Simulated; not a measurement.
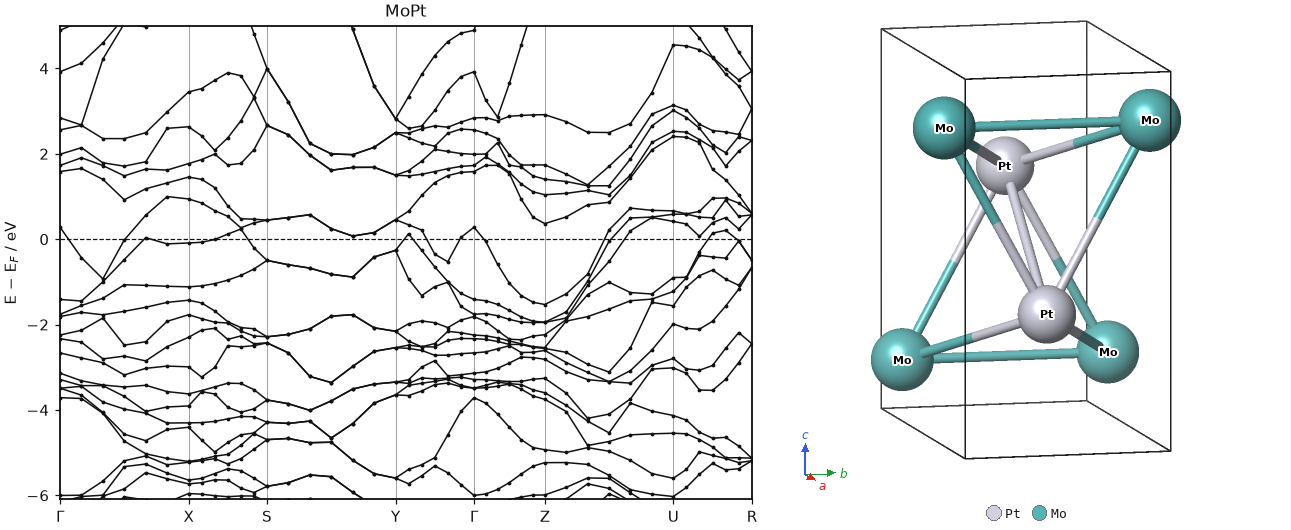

Band structure, beside the structure. Energies are counted from the Fermi level. The path runs straight from each named point to the next. The path has few k points, so lines between them are rough.

Structure: MoPt, space group Pmma (No. 51), 4 atoms in the cell; a = 4.48 Å, b = 2.73 Å, c = 4.96 Å, α = 90.00°, β = 90.00°, γ = 90.00°.

Method: PBEsol, all-electron LAPW, no spin polarisation, no spin-orbit coupling, 6×10×6 k mesh, Fermi-Dirac smearing of 0.05 eV.

Does this material conduct, going by its bands?

A metal: bands cross the Fermi level along this path.

Which levels at U lie nearest to the Fermi level?

At U the nearest levels lie 0.90 eV below and 0.41 eV above the Fermi level.

Spin-orbit coupling is left out, which matters for Pt. The cell is at −6 GPa in this functional. The cell comes from a database of computed structures, and whether it is the stable form of this composition wasn't checked. Bands are joined in order of energy, so crossings between the computed points show as kinks or gaps. In reduced coordinates of the cell that was run, X is (0, −0.5, 0), S is (−0.5, −0.5, 0), Y is (−0.5, 0, 0), Z is (0, 0, −0.5), U is (0, −0.5, −0.5) and R is (−0.5, −0.5, −0.5).

Time and hardware: the PBEsol band structure behind this (4 atoms in its input) took 1.8 min of wall time on 2 threads of Arm Neoverse V2, with a peak memory of 1.2 GiB. Launch command: `dft run input.yaml --threads 2 --pin off --max-ram 8192MiB --backend cpu --events-out ev --progress --plain --runs-dir out`. The host was shared, and the program was a development build.
